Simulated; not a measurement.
This input was run:

```
crystal:
  lattice:
    - [4.0583734767, 0.0, 0.0]
    - [0.0, 5.739406812, 0.0]
    - [0.0, 0.0, 25.1459336919]
  atoms:
    - { symbol: Sn, position: [0.5, 0.0, 0.2982589588] }
    - { symbol: S, position: [0.5, 0.5, 0.2982589588] }
    - { symbol: Sn, position: [0.0, 0.5, 0.3789553753] }
    - { symbol: S, position: [0.0, 0.0, 0.3789553753] }
    - { symbol: Sn, position: [0.5, 0.0, 0.4596517918] }
    - { symbol: S, position: [0.5, 0.5, 0.4596517918] }
    - { symbol: Sn, position: [0.0, 0.5, 0.5403482082] }
    - { symbol: S, position: [0.0, 0.0, 0.5403482082] }
    - { symbol: Sn, position: [0.5, 0.0, 0.6210446247] }
    - { symbol: S, position: [0.5, 0.5, 0.6210446247] }
    - { symbol: Sn, position: [0.0, 0.5, 0.7017410412] }
    - { symbol: S, position: [0.0, 0.0, 0.7017410412] }
basis:
  ecutwfc: 420
kpoints:
  mp_grid: { grid: [7, 5, 1] }
hamiltonian:
  xc: pbesol
scf:
  occupations: { method: gaussian, width: 0.05 }
output:
  forces: true
  eigenvalues: true
  write_density: true
  write_potential: true
  elf: true
  volumetric_format: npy
relax:
  adjacent_minimum: "off"
  f_tol: 0.02
  max_steps: 60
efield:
  axis: 3
  dipole_correction: true
  ramp_width: 0.04
```

Command:
```bash
dft run input.yaml --threads 1 --pin off --max-ram 2560MiB --backend cpu --events-out ev --progress --plain --runs-dir out
```

What does the potential across the slab give for the band edges against vacuum?

From the vacuum level at the right face the ionisation potential is 4.36 eV and the electron affinity 3.74 eV; the left face gives the same. The slab's gap, their difference before rounding, is 0.62 eV. The two vacuum levels agree, so the slab has no net dipole along its normal. The outermost atoms are 10.6 Å apart, which leaves 14.6 Å of vacuum in a cell 25.1 Å high.

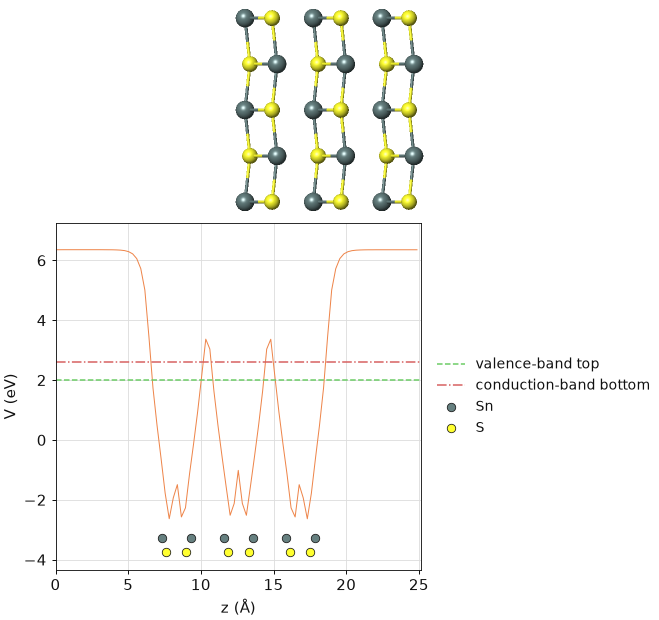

Plane-averaged electrostatic potential energy of an electron across the slab; circles at the bottom mark the heights of the atoms (positions after relaxation). The structure is drawn too.

Time and hardware: the PBEsol relaxation behind this (12 atoms in its input) needed 9.4 min on one thread of Arm Neoverse V1, with a peak memory of 0.83 GiB. The host was shared with other jobs. The program was a development build.
